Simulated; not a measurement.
System: TiO₂, space group P4_2/mnm (No. 136).

Structure:
```yaml
crystal:
  lattice:
    - [4.59400, 0.00000, 0.00000]
    - [0.00000, 4.59400, 0.00000]
    - [0.00000, 0.00000, 2.95900]
  atoms:
    - { symbol: Ti, position: [0.00000, 0.00000, 0.00000] }
    - { symbol: Ti, position: [0.50000, 0.50000, 0.50000] }
    - { symbol: O, position: [0.30600, 0.30600, 0.00000] }
    - { symbol: O, position: [0.19400, 0.80600, 0.50000] }
    - { symbol: O, position: [0.69400, 0.69400, 0.00000] }
    - { symbol: O, position: [0.80600, 0.19400, 0.50000] }
```

Computed with an electronic-structure code: periodic Kohn-Sham DFT of a crystal at fixed atoms, scaled to the stated factor times the given cell, energy less spherical unpolarised free atoms. Level: PBE.

- method: all-electron LAPW
- relativity: scalar
- k mesh: 7×7×10
- occupations: Fermi–Dirac
- smearing width: 0.05 eV
- basis error target: 0.5 (meV/atom)
- nucleus: Gaussian

V(given) is 10.41 Å³/atom.

Predict the energy less free atoms against V/V(given). The V/V(given) takes the values 0.94, 0.98, 1.01, 1.04.

The energy less free atoms is −8.5338 eV/atom at V/V(given) 0.94 and −8.5892 eV/atom at 1.04; the lowest computed point is at V/V(given) 1.01 (−8.5900 eV/atom), and no other minimum shows.

```json
{"V/V(given)": "0.94", "energy less free atoms (eV/atom)": "-8.5338"}
{"V/V(given)": "0.98", "energy less free atoms (eV/atom)": "-8.5769"}
{"V/V(given)": "1.01", "energy less free atoms (eV/atom)": "-8.5900"}
{"V/V(given)": "1.04", "energy less free atoms (eV/atom)": "-8.5892"}
```

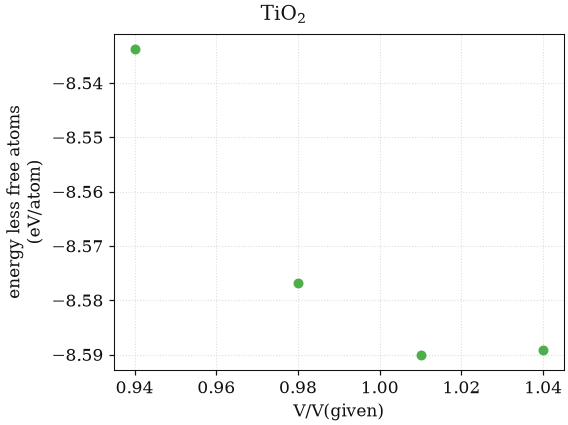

Note: the atomic fractions, and in a volume scan the shape, are frozen while scaling, which makes layered, chain and framework solids too stiff.

Run times: 4 timed runs behind this (inputs of 6 atoms) took 66 to 73 s of wall time each, on 2 threads of Arm Neoverse V1. Launch command: `dft run input.yaml --threads 2 --pin off --max-ram 6144MiB --backend cpu --events-out ev --progress --plain --runs-dir out`. The hosts were shared, so the times are rough. The program was a development build.
